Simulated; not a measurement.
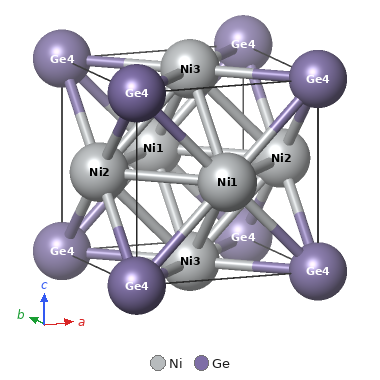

The system is Ni₃Ge (Pm-3m, No. 221; 4 atoms in the cell); the picture shows the reference structure. 
- The energy is mapped over volume and a fixed ferromagnetic moment.
- Coordinates scanned: (1) volume per atom; (2) total spin moment of the cell, held fixed.
- Nothing is relaxed (shape and fractional coordinates fixed).
- The scan uses a 9 × 11 grid.
- Points are written as (first, second).
- Energies are in meV/atom, from the lowest grid point.
- The moment is held fixed and parallel; antiferromagnetic orders weren't tried.
- Computed with an electronic-structure code, DFT PBE, scalar-relativistic, plane waves, PAW. Settings: cutoff 520 eV, k-mesh 12×12×12, gaussian smearing 0.15 eV.

Its coordinates:

```
CELL_PARAMETERS angstrom
3.57777 0.00000 0.00000
0.00000 3.57777 0.00000
0.00000 0.00000 3.57777
ATOMIC_POSITIONS crystal
Ni 0.50000 0.00000 0.50000
Ni 0.00000 0.50000 0.50000
Ni 0.50000 0.50000 0.00000
Ge 0.00000 0.00000 0.00000
```

Range: volume per atom from 9.39 to 13.51 Å³; total spin moment of the cell, held fixed from 0.0 to 3.0 μB.

**Predict the map.**

The lowest grid point is at (11.45 Å³, 0.0 μB). It lies on the edge of the map, which is a mirror line here (the non-magnetic state). The highest grid point, (9.39 Å³, 3.0 μB), lies 724 meV/atom above the lowest.

```
second ↓, first →  9.39  9.90  10.42  10.93  11.45  11.96  12.48  12.99  13.51
              3.0   724   527    397    317    275    264    277    307    350
              2.7   642   452    328    253    216    209    225    259    306
              2.4   573   389    269    199    166    163    183    219    269
              2.1   514   335    220    154    126    126    148    188    241
              1.8   466   292    180    118     92     96    121    163    218
              1.5   428   257    149     89     67     72    100    144    201
              1.2   396   229    124     67     46     54     84    130    188
              0.9   369   204    102     47     29     39     70    117    177
              0.6   346   184     84     31     14     25     58    107    168
              0.3   330   169     70     19      3     15     49     99    161
              0.0   325   165     66     15      0     13     46     96    158
```

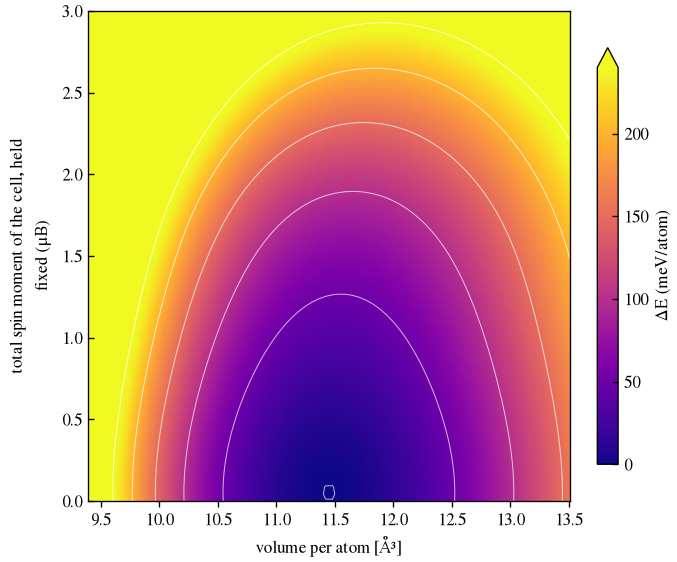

The picture shows a smooth colour map with a few white contour lines, one colour for all values above the top of the scale. Between grid points the surface is interpolated.

Time for the 99 points that were run: 11 min on 4 threads of Intel(R) Xeon(R) Platinum 8488C (Sapphire Rapids) (shared host).
